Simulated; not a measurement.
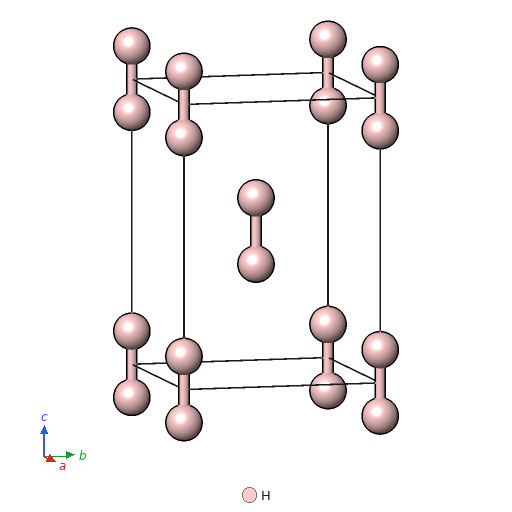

System: H, space group I4/mmm (No. 139). The picture shows the conventional cell.

Input of the run:
```
crystal:
  lattice:
    - [-1.1266224347, 1.1266224347, 1.5953488946]
    - [1.1266224347, -1.1266224347, 1.5953488946]
    - [1.1266224347, 1.1266224347, -1.5953488946]
  atoms:
    - { symbol: H, position: [0.8840150618, 0.8840150618, 0.0] }
    - { symbol: H, position: [0.1159849382, 0.1159849382, 0.0] }
basis:
  ecutwfc: 420
kpoints:
  mp_grid: { grid: [8, 8, 8] }
hamiltonian:
  xc: pbe
scf:
  occupations: { method: fixed }
output:
  eigenvalues: true
phonons:
  method: dfpt
  dielectric: true
  rigid_motions: translations
  eigenvectors: true
```

Method: infrared-active and silent optical phonons at the zone centre of an insulator with atoms at rest in the given cell, intensity summed over the level, zero macroscopic field, imaginary frequencies are negative; PAW. Level: PBE, no spin polarisation.

- wave cutoff: 420 eV
- k mesh: 8×8×8
- occupations: fixed
- pressure: 22 GPa

Predict the zone-centre optical phonon frequencies (the three acoustic modes are left out).

No frequency is imaginary, so the structure is stable to these displacements (zone-boundary modes weren't tested here). The highest mode lies at 4331.1 cm⁻¹. The optical modes lie at 359.1 (×2), 4331.1 cm⁻¹.

```
frequency (cm⁻¹)  degeneracy
           359.1           2
          4331.1           1
```

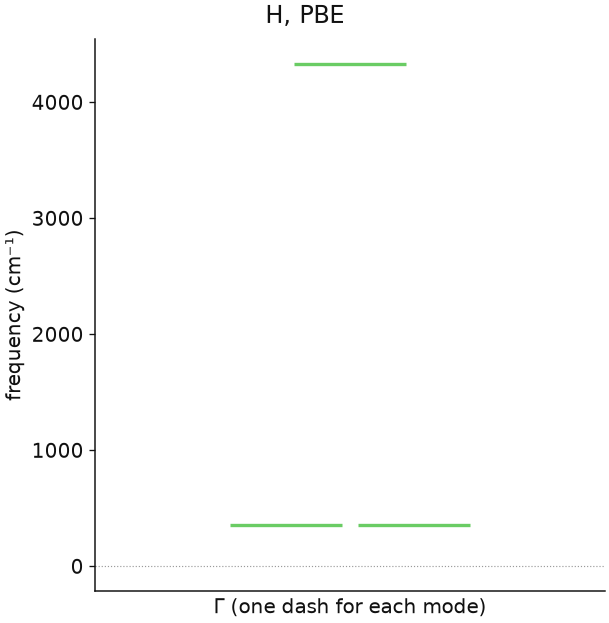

Caveats: coarse k mesh; weakly bound, no dispersion correction.

Run time: the PBE phonon run behind this needed 13 s of wall time on one thread (processor not recorded). The program was a development build.
